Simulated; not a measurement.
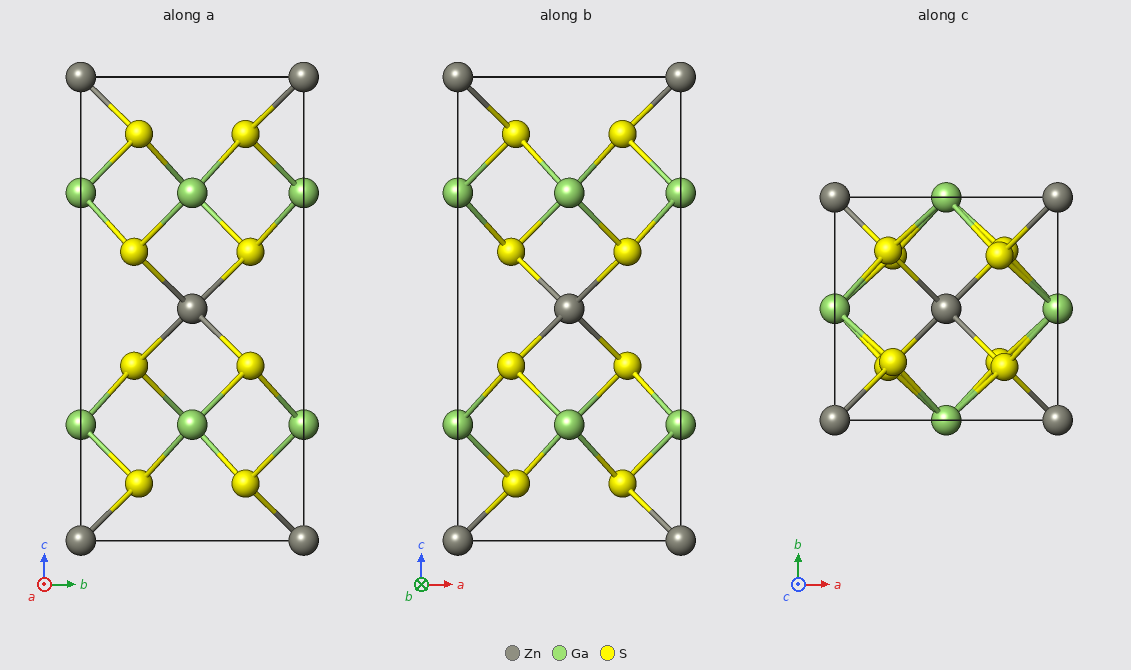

An orthographic ball-and-stick view of the structure, along the a axis, along the b axis and along the c axis. The conventional unit cell is outlined; an atom on or near a face, edge or corner is repeated at each equivalent position.

Size of the cell: a = 5.192 Å, b = 5.192 Å, c = 10.798 Å, α = 90.00°, β = 90.00°, γ = 90.00°.

The composition is ZnGa$_{2}$S$_{4}$.

What are the crystal system and the lattice centring?

Answer. Body-centred tetragonal.

State the space group and its number.

Answer. I-42m (No. 121), with Zn on 2a, Ga on 4d and S on 8i.

What surrounds each S atom?

Answer. Two Ga and one Zn in a trigonal pyramidal arrangement (about 2.3 Å to Ga, 2.3 Å to Zn).

Describe the bonded network.

Answer. The bonds build a three-dimensional framework.

The initial geometry was a structure listed in the Materials Project. Earlier steps of the study, as a rule a relaxation of our own, may have changed the cell and positions, so they can lie some per cent off the listed ones. An electronic-structure calculation with the program was run on it.

Time and hardware: the PBE band structure behind this (7 atoms in its input) needed 16 s of wall time on 4 threads of Arm Neoverse V1, with a peak memory of 0.62 GiB. Launch command: `dft run input.yaml --threads 4 --pin off --max-ram 5529MiB --backend cpu --events-out ev --progress --plain --runs-dir out`. The host was shared, and the program was a development build.
